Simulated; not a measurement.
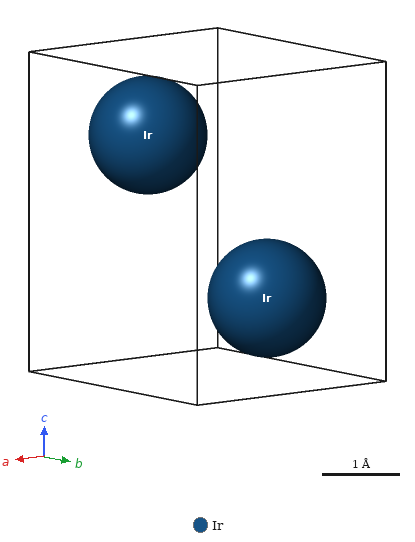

The structure as given in the input (spheres-only view of the cell of the calculation, seen at an oblique angle). An atom can appear more than once, as a periodic image.

## Single-point calculation of Ir

Ir (P6₃/mmc, 2 atoms in the cell), computed with DFT r2SCAN, scalar-relativistic, plane waves, PAW, no spin polarisation.

The structure was made by swapping elements on the sites of another compound; it need not be a known phase. It belongs to a series of runs on one base structure; here: Rh -> Ir on all its sites.

Output
```
Engine: dft, x86_64-unknown-linux-gnu
Pseudopotentials: kind: paw
Pseudopotential: Ir, paw, valence charge 17, recommended cutoff 500 eV (meta_gga), Ir.paw
Functional definition: r2SCAN
  parameter k0 = 0.174
  parameter k1 = 0.065
  parameter a1 = 4.9479
  exchange = r2scan_x(k0 = k0, k1 = k1, a1 = a1)
  correlation = r2scan_c
Crystal: 2 atoms, lattice volume = 27.134 Å³
Basis set: ecut = 500 eV, 687 PW (Γ), exchange–correlation on 80×80×128 points (64 copies of the dense FFT grid, shifted against one another)
Bands: 21, of which v1, the nominal top of the filled ones, is band 17 counted from 1 (16 counted from 0)
Symmetry: 24 space group operations
Space group: P63/mmc (ITA 194), of the structure as read, at distance tolerance 3.0e-5 Å
k-points: 21 of 144
Non-local potential: Ir, projectors of the file, l = 0: 3, l = 1: 2, l = 2: 2, l = 3: 1
PAW form: soft (Blöchl's): semilocal exchange-correlation on the pseudo side does not see the compensation charge
PAW frozen core: Ir, regenerated for the run's functional (the file was generated under x = pbe(κ = 0.804, μ = 0.2195149727645171), c = pbe(β = 0.06672455060314922))
PAW one-centre angular grid: Ir, 590 points (default); XC on 160 Gauss nodes
Initial density: superposition of atomic densities (neutral atoms: chi_scale 0, normalization atom), corrected by the library's trained network
Initial wavefunctions: pseudopotential atomic-orbital guess
Functional: x = r2scan, c = r2scan; τ floored in thin density (d = 2e-4 eV/Å³)
SCF iter   1: F=—  HF=-23897.100112 eV  |F-HF|=—  |Δ(HF+E_count)|=         —  Δρ=1.42e-2  dr2=1.56e-2  dr2_τ=7.50e-2  ethr=1.77e-3  ⟨swp⟩=5.2  Hψ=1854  notcnv=0
preconditioner: auto → none  [insulator: Δε(μ)=0.190 eV  Ē_g=8.926 eV  σ=0.100 eV  W_gap=0.70  n_scr=8 (ndim 8)  ℏωp=30.2 eV  f_vac=0.000  D(μ)=1.72/eV (n_scr^D=22)  ε∞_Penn≈12.5]
SCF iter   2: F=—  HF=-23897.164401 eV  |F-HF|=—  |Δ(HF+E_count)|=   6.43e-2  Δρ=7.06e-3  dr2=3.00e-3  dr2_τ=6.17e-4  ethr=4.59e-5  ⟨swp⟩=2.0  Hψ=871  notcnv=0  defer=4
SCF iter   3: F=—  HF=-23897.168884 eV  |F-HF|=—  |Δ(HF+E_count)|=   4.48e-3  Δρ=1.04e-3  dr2=7.32e-5  dr2_τ=2.68e-5  ethr=8.83e-6  ⟨swp⟩=2.0  Hψ=637  notcnv=0  defer=4
SCF iter   4: F=—  HF=-23897.169202 eV  |F-HF|=—  |Δ(HF+E_count)|=   3.19e-4  Δρ=2.71e-4  dr2=7.90e-6  dr2_τ=1.04e-6  ethr=2.15e-7  ⟨swp⟩=2.1  Hψ=744  notcnv=0  defer=4
SCF iter   5: F=—  HF=-23897.169243 eV  |F-HF|=—  |Δ(HF+E_count)|=   4.03e-5  Δρ=9.09e-5  dr2=2.05e-6  dr2_τ=4.02e-7  ethr=2.32e-8  ⟨swp⟩=2.0  Hψ=747  notcnv=0  defer=4
SCF iter   6: F=-23897.169244 eV  HF=-23897.169244 eV  |F-HF|=9.81e-8  |Δ(HF+E_count)|=   1.04e-6  Δρ=1.81e-5  dr2=4.11e-8  dr2_τ=3.76e-9  ethr=2.94e-10  ⟨swp⟩=4.6  Hψ=2043  notcnv=0
SCF 1 converged in 6 iterations: F = -23897.169244 eV  dr2 = 4.11e-8
  greatest PAW one-centre occupation: 1.000 electrons in one spin orbital (limit 2), on the Ir atom at site 1 (counted from 0), in its partial waves of l = 1
```

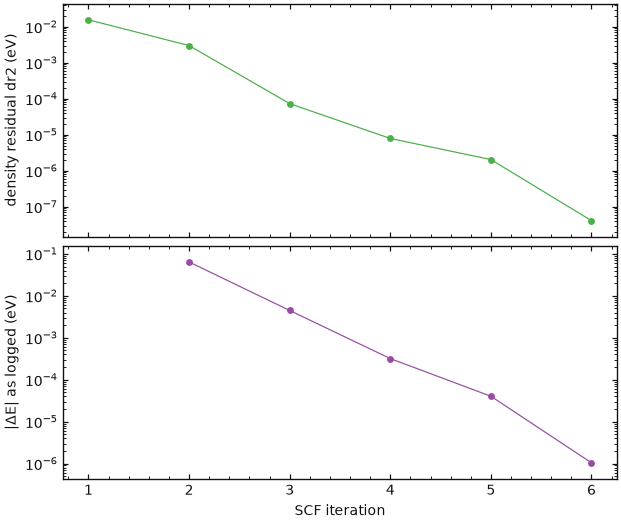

Convergence of the self-consistent field: density residual dr2 and size of the energy change against the SCF iteration. The residual falls at every step.

```
SCF converged after 6 iterations
Free energy (F): -23897.169244 eV
Harris-Foulkes:  -23897.169244 eV  (|F-HF|=9.81e-8)
Internal energy: -23897.160817 eV  (E = F + TS)
E sigma→0 (E₀):  -23897.165030 eV
Entropy (-TS):   -0.008427 eV (-4.213 meV/atom)
Fermi energy:    26.902584 eV
--- Per-component energies (eV) ---
  E_band       = -160.679144
  E_kinetic    = 1251.901264
  E_local      = -2037.145913  (includes V_loc(G=0)·N_el)
  E_nonlocal   = 148.179895
  E_hartree    = 792.253548
  E_xc         = -512.635798
  E_vxc        = -669.676062  (∫ρ·V_xc dr)
  E_paw        = -18499.916046  (= ΣΔE_a)
  E_vpaw       = -479.990995  (= ΣTr[D̂ρ^β])
  E_aug_tail   = -0.000034  (compensation charges beyond the density's cutoff)
  E_vtau       = 41.545151  (kinetic-family band-sum trace: ∫τ·v_τ [+ j·A + Jᵃ·Aᵃ] dr)
  E_ewald      = -5039.163946
  E_core_change = -0.633787  (= ΣΔE_core)
  E_smearing   = -0.008427  (= −TS)
  E_closure    = -0.000000  (closes the sum)
  Σ components = -23897.169244   (vs F -23897.169244, Δ=0.00e0)
--- Forces (eV/Å), atoms counted from 1 ---
  atom   1  Ir    -0.00000000    -0.00000000     0.00000000
  atom   2  Ir     0.00000000     0.00000000     0.00000000
  max |Σ_I F_I| component: 9.25e-18 eV/Å
--- Stress (GPa, compression-positive) ---
       22.081654      -0.000000       0.000000
       -0.000000      22.081654       0.000000
        0.000000       0.000000      19.352714
  P = ⅓ Tr σ = 21.1720 GPa (211.720 kbar)
--- Band table (eV; the first three rows and the last of 21) ---
  k-point 0: bands = ["-68.0997", "-68.0014", "-24.9341", "-24.0148", "-24.0148", "-23.9129", "-23.8649", "-23.8649", "14.9865", "18.1261", "22.7898", "22.8369", "22.8369", "23.5872", "23.5872", "24.3425", "24.3425", "26.2865", "27.3921", "27.3921", "35.1294"]
  k-point 1: bands = ["-68.0853", "-68.0159", "-24.7907", "-24.0691", "-23.9929", "-23.9929", "-23.8869", "-23.8869", "15.7471", "18.1705", "22.4496", "22.5928", "22.5928", "23.2113", "23.2113", "24.1600", "25.1999", "25.1999", "27.3295", "27.3295", "38.3119"]
  k-point 2: bands = ["-68.0507", "-68.0507", "-24.4364", "-24.4364", "-23.9401", "-23.9401", "-23.9401", "-23.9401", "17.4404", "17.4404", "22.2344", "22.2344", "22.6713", "22.6713", "22.6713", "22.6713", "26.5753", "26.5753", "26.5753", "26.5753", "40.8985"]
  k-point 20: bands = ["-67.9867", "-67.9867", "-24.6828", "-24.6828", "-24.4394", "-24.4394", "-24.0748", "-24.0748", "20.0621", "20.0621", "21.0634", "21.0634", "22.5227", "22.5227", "24.4247", "24.4247", "27.4109", "27.4109", "34.8609", "34.8609", "35.8342"]
```

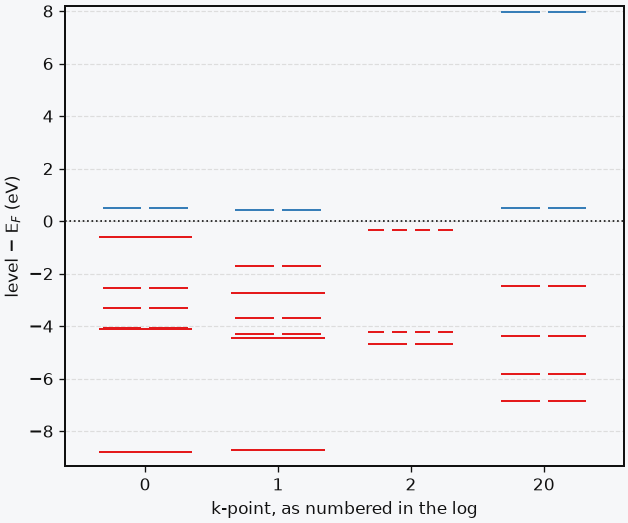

Kohn–Sham levels near the Fermi level (dotted) at the few k-points that the log prints; levels within 0.02 eV of each other stand side by side. The system is metallic on the full mesh.

The run was set up as follows.

The input
```yaml
crystal:
  lattice:
    - [2.6906838245, 0.0, 0.0]
    - [-1.3453419122, 2.3302005455, 0.0]
    - [0.0, 0.0, 4.3277730178]
  atoms:
    - { symbol: Ir, position: [0.6666666667, 0.3333333333, 0.75] }
    - { symbol: Ir, position: [0.3333333333, 0.6666666667, 0.25] }
basis:
  ecutwfc: 500
kpoints:
  mp_grid: { grid: [6, 6, 4] }
hamiltonian:
  xc: r2scan
scf:
  occupations: { method: gaussian, width: 0.1 }
output:
  forces: true
  stress: true
  eigenvalues: true
```

Launched with:
```bash
dft run input.yaml --threads 1 --pin off --max-ram 2560MiB --backend cpu --events-out ev --progress --plain --runs-dir out
```

Results in brief

```tsv
quantity	value
outcome	converged
space group (tolerance 0.01 Å)	P6₃/mmc (194)
electrons treated	34
free energy	−23897.1692 eV
Fermi energy	26.903 eV
gap on the k-point mesh	none (metallic)
pressure	21.17 GPa
largest force (length of the vector)	under 0.001 eV/Å
hardware	1 thread of Intel Xeon @ 2.50GHz (Skylake/Cascade Lake), 189 GiB of memory available, shared host
wall time	3.5 s
peak memory	0.35 GiB
```

Spin–orbit coupling is left out, which matters for Ir. The cell is under a pressure of 21 GPa at this level, so it is not at its volume of zero pressure.
